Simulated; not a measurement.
**Hf₁₆HO₃₂ (cell with a defect): density, localisation and related maps**

Hf₁₆HO₃₂ (cell with a defect), 49 atoms, a = 8.55 Å, b = 8.55 Å, c = 9.58 Å, α = 107.89°, β = 110.86°, γ = 104.92°.

Spin-polarised.

These are results of DFT PBE, scalar-relativistic, plane waves, PAW, not measurements.

In a PAW calculation such maps are meaningful between the atoms, not at the nuclei.

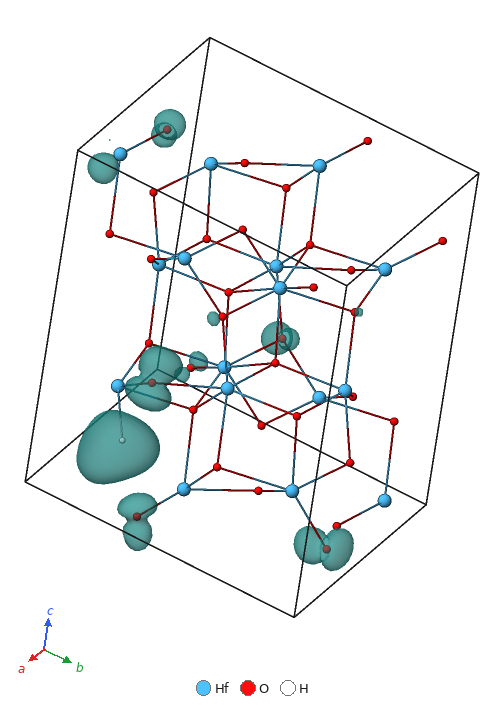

Figure 1. Isosurface of the spin density at +0.015 e/Å³ (teal), seen at an oblique angle. Sticks mark near contacts.

Question: Where is the spin, and how is it ordered?

Answer: The largest spin moments sit on H: +0.4 μB in one cell of 49 atoms, with smaller moments on other sites: O (up to +0.12 μB): with much of the spin spread outside that site. The cell of the calculation (49 atoms) carries 1.0 μB of net spin moment.

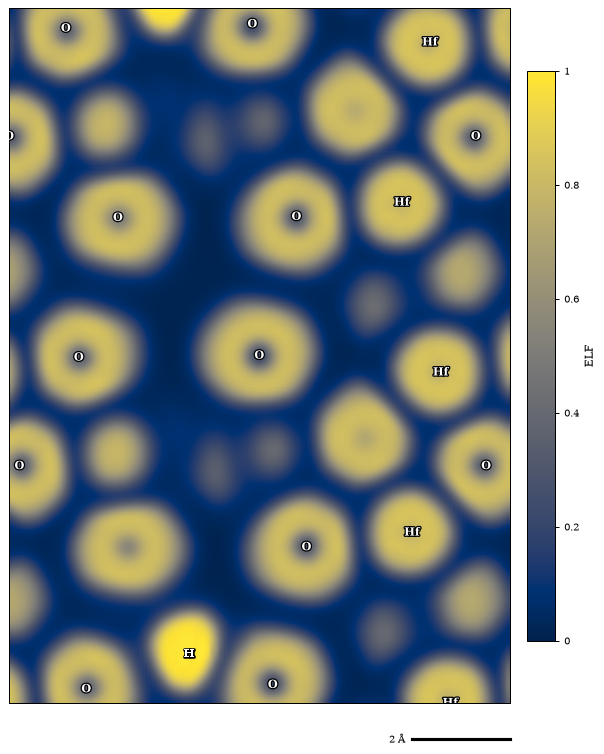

Figure 2. Electron localisation function on the (110) plane of the calculation cell.

Question: What does the map show?

Answer:
- The plane passes through Hf, O and H nuclei.
- Atoms just off the plane (Hf, 0.6 Å away and O, 0.3 Å away) can leave unmarked features too.
- Hf–O (2.07 Å): the ELF peaks at about 0.85 in the valence shell of O, 0.6 Å from its nucleus, and drops to about 0.20 between the two atoms (no shared electron pair shows on this line).
- Hf–O (2.15 Å): the ELF peaks at about 0.85 in the valence shell of O, 0.6 Å from its nucleus, and drops to about 0.15 between the two atoms (no localised pair shows between them).
- Hf–O (2.18 Å): the ELF peaks at about 0.85 in the valence shell of O, 0.6 Å from its nucleus, and drops to about 0.15 between the two atoms (no shared electron pair shows on this line).
- The features right at Hf lie inside the PAW spheres, where the map follows smoothed inner orbitals and isn't to be read closely.

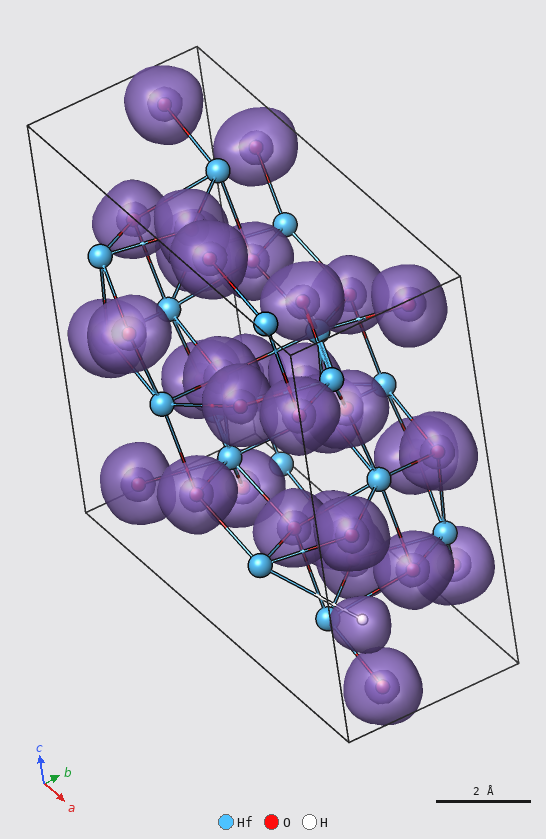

Figure 3. Isosurface of the ELF at 0.7 (purple), seen slightly off an axis. Only the valence region is drawn (cores and ρ < 0.01 e/Å³ removed). Sticks mark near contacts.

Question: Where are the electrons localised?

Answer: The surface consists of one region around a hydrogen nucleus and 32 regions wrapped around O (the valence shell of each), counted in one cell of 49 atoms. Any copies at cell faces, edges or corners count once.


Hf–O (2.04 Å): the ELF peaks at about 0.80 in the valence shell of O, 0.6 Å from its nucleus, and drops to about 0.20 between the two atoms (no localised pair shows between them). Hf–H (2.13 Å): the ELF climbs to about 1 towards the hydrogen.

Question: Does the calculation make it a metal, or give it a gap?

Answer: It is gapped, with a Kohn–Sham gap of 1.5 eV on the k-point mesh (the band edges may lie off the mesh, which would make the gap smaller).

Run time: the PBE relaxation behind this (49 atoms in its input) needed 16 min of wall time on 4 threads of Arm Neoverse V2, with a peak memory of 4.4 GiB. Command: `dft run input.yaml --threads 4 --pin off --max-ram 10240MiB --backend cpu --events-out ev --progress --plain --runs-dir out`. The host was shared, so the time is rough. The program was a development build.
